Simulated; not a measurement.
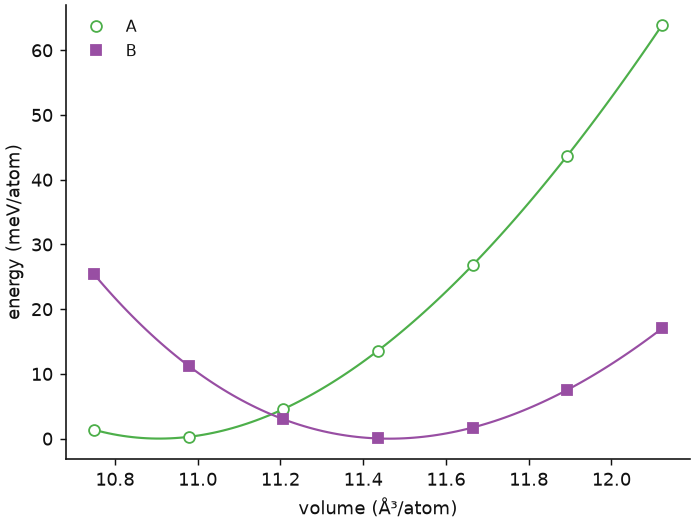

The figure compares two calculations of the energy against volume, each curve from its own zero. The first is for Cu, space group P6_3/mmc (No. 194).

The cell holds 2 atoms.

Computed with an electronic-structure code: plane-wave DFT, no spin polarisation; energies at scaled volumes of the given cell, shape and fractions fixed, counted from the fit's minimum, third-order Birch-Murnaghan fit. Level: LDA.

k mesh 12×12×7; occupations Fermi–Dirac; smearing width 0.05 eV; potentials built-in PAW; wave cutoff 420 eV; density cutoff 1680 eV.

In the second, the level changes from LDA to r2SCAN. The second calculation uses wave cutoff 500.0 eV.

### Which of A and B is the second calculation, and what did the change do?

B. The equilibrium volume rises from 10.91 to 11.46 Å³/atom (+5.0 %) and the bulk modulus falls from 187 to 161 GPa (−14 %).

For both, limits of the calculation: the atomic fractions, and in a volume scan the shape, are frozen while scaling, which makes layered, chain and framework solids too stiff.

V0 and the bulk modulus come from third-order Birch–Murnaghan fits.

Time and hardware: 16 timed runs behind this (inputs of 2 atoms) took 2.8 to 48 s of wall time each (median 5.9 s), on 2 threads of Intel Xeon at 2.5 GHz (Skylake/Cascade Lake). The hosts were shared with other jobs. The program was a development build.
